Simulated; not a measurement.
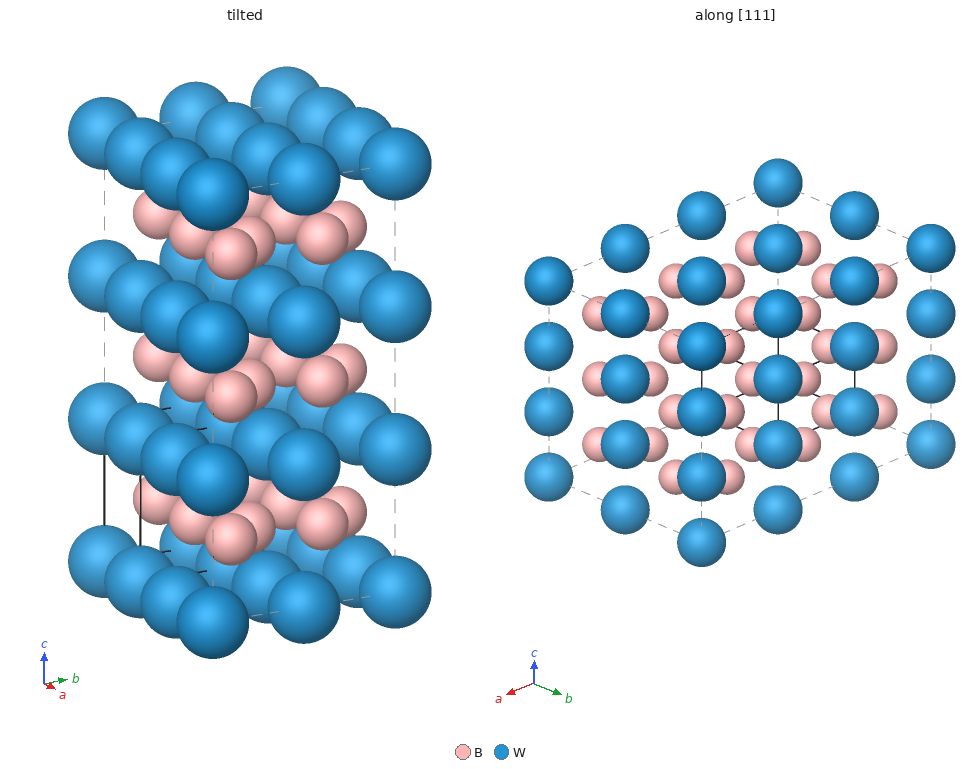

We look at a spheres-only model of the crystal slightly off an axis and along [111]. The conventional unit cell (solid box) is repeated to 3×2×3 cells. Cell: a = 3.010 Å, b = 3.010 Å, c = 3.317 Å, α = 90.00°, β = 90.00°, γ = 120.00°.

Chemical formula B₂W. The structure has P6/mmm (No. 191) symmetry and a primitive hexagonal lattice. In terms of structure types, this is AlB₂ type. One cell contains 2 B, 1 W, 3 atoms in all. About every B there are six W and three B (about 2.4 Å to W, 1.7 Å to B). W is surrounded by twelve B at about 2.4 Å. Not all metal-metal contacts are counted.

It derives from a structure as deposited in the Crystallography Open Database. Earlier steps of the study, as a rule a relaxation of our own, may have changed the cell and positions, so they can lie some per cent off the listed ones. It went into a calculation with the program.

A run of the PBEsol single point behind this (3 atoms in its input) needed 48 s (wall time) on one thread of Arm Neoverse V1, with a peak memory of 0.44 GiB. The host was shared, and the program was a development build.
